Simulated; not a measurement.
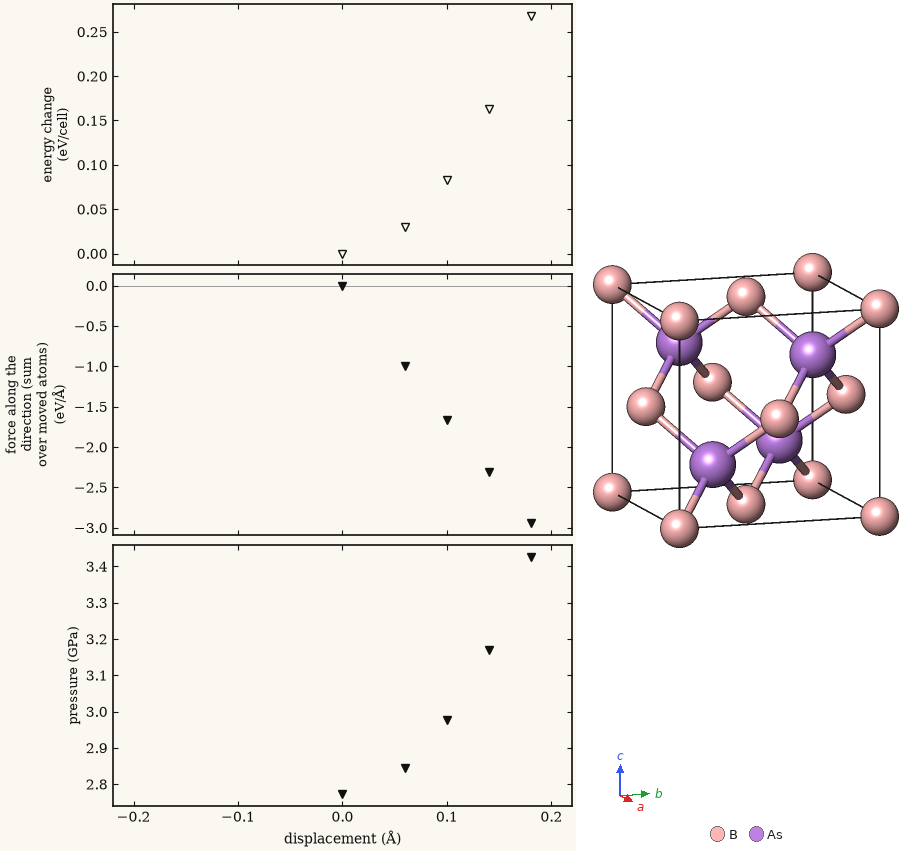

The plot gives the computed energy change, force along the direction (sum over moved atoms) and pressure against displacement for BAs, space group F-43m (No. 216). The cell is drawn beside the plot.

Structure:
```
CELL_PARAMETERS angstrom
4.77700 0.00000 0.00000
0.00000 -4.77700 0.00000
0.00000 0.00000 -4.77700
ATOMIC_POSITIONS crystal
B 0.00000 0.50000 0.50000
B 0.50000 0.00000 0.50000
B 0.50000 0.50000 0.00000
B 0.00000 0.00000 0.00000
As 0.75000 0.75000 0.75000
As 0.25000 0.25000 0.75000
As 0.25000 0.75000 0.25000
As 0.75000 0.25000 0.25000
```

Computed with an electronic-structure code: one atom of a crystal moved along a line, all else fixed, by plane-wave density functional theory with PAW datasets, free energies less that of the undisturbed cell, pressure positive in compression; scalar-relativistic. Level: PBE, no spin polarisation.

wave cutoff 420 eV; k mesh 6×6×6; occupations Gaussian; smearing width 0.05 eV; k shift (0, 0, 0) (mesh steps); start as given; moved atom 1; direction (1, 0, 0) (Cartesian unit vector).

The points at displacement −0.16, −0.08, 0.04, 0.12 and 0.2 follow from computed ones by symmetry.

The points at displacement −0.20 Å, −0.16 Å, −0.12 Å, −0.08 Å, −0.04 Å, 0.04 Å, 0.08 Å, 0.12 Å, 0.16 Å and 0.20 Å are left out of the plot. What values does the calculation give there?

| displacement (Å) | energy change (eV/cell) | force along the direction (sum over moved atoms) (eV/Å) | pressure (GPa) |
| --- | --- | --- | --- |
| −0.20 | 0.3301 | 3.26 | 3.578 |
| −0.16 | 0.2123 | 2.63 | 3.291 |
| −0.12 | 0.1199 | 1.99 | 3.065 |
| −0.08 | 0.0534 | 1.33 | 2.903 |
| −0.04 | 0.0134 | 0.67 | 2.804 |
| 0.04 | 0.0134 | −0.67 | 2.804 |
| 0.08 | 0.0534 | −1.33 | 2.903 |
| 0.12 | 0.1199 | −1.99 | 3.065 |
| 0.16 | 0.2123 | −2.63 | 3.291 |
| 0.20 | 0.3301 | −3.26 | 3.578 |

Caveats: reference crystal is not relaxed.

Time and hardware: 10 of the runs behind this (PBE single point; inputs of 8 atoms) took 12 to 36 s of wall time each (median 31 s), on 2 threads of AMD EPYC (Zen 3). Launch command: `dft run input.yaml --threads 2 --pin off --max-ram 5120MiB --backend cpu --events-out ev --progress --plain --runs-dir out`. The hosts were shared, and the program was a development build.
